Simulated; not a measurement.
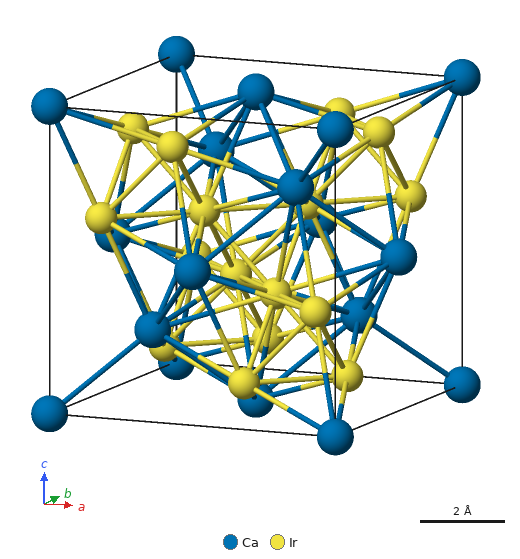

The starting point is crystalline CaIr2 (set up in Fd-3m). Style: ball-and-stick. Shown: the conventional cell (4 times the calculation's cell), slightly off an axis. Lengths and directions refer to the drawn axes.

Level of theory: DFT PBEsol, scalar-relativistic, plane waves, PAW. Settings: plane-wave cutoff 420 eV; k-point mesh 8 × 8 × 8; occupations gaussian; smearing width 0.1 eV; no spin polarisation.

Change: All lengths are scaled by +2.0 % (volume +6.0 %), the atoms keeping their fractional coordinates. No relaxation follows.

Input file:
```yaml
crystal:
  lattice:
    - [0.0, 3.8157229062, 3.8157229062]
    - [3.8157229062, 0.0, 3.8157229062]
    - [3.8157229062, 3.8157229062, 0.0]
  atoms:
    - { symbol: Ca, position: [0.25, 0.25, 0.25] }
    - { symbol: Ca, position: [0.0, 0.0, 0.0] }
    - { symbol: Ir, position: [0.625, 0.625, 0.625] }
    - { symbol: Ir, position: [0.125, 0.625, 0.625] }
    - { symbol: Ir, position: [0.625, 0.125, 0.625] }
    - { symbol: Ir, position: [0.625, 0.625, 0.125] }
basis:
  ecutwfc: 420
kpoints:
  mp_grid: { grid: [8, 8, 8] }
hamiltonian:
  xc: pbesol
scf:
  occupations: { method: gaussian, width: 0.1 }
output:
  forces: true
  stress: true
  eigenvalues: true
  write_density: true
  write_potential: true
  elf: true
  volumetric_format: npy
```

Run as
```bash
dft run input.yaml --threads 2 --pin off --max-ram 5120MiB --backend cpu --events-out ev --progress --plain --runs-dir out
```

What does the calculation give for the changed structure?

Answer. Near-neighbour distances before and after: Ca–Ca 3.241 → 3.305 Å, Ca–Ir 3.103 → 3.164 Å, Ir–Ir 2.646 → 2.698 Å. The space group stays Fd-3m (No. 227). Energy change: +32.6 meV per atom. Pressure: 0.0 GPa before, −9.4 GPa after. All forces vanish by symmetry. Both are metals.

The changed structure in the same view:

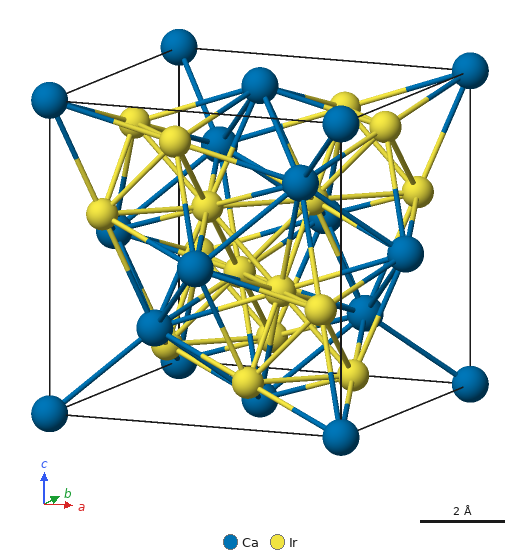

Time and hardware: of two timed runs behind this (PBEsol single point; inputs of 6 atoms), the shorter took 3 s of wall time and the longer 22 s, on 2 threads of Intel Xeon 6975P-C (Granite Rapids). The hosts were shared, and the program was a development build.
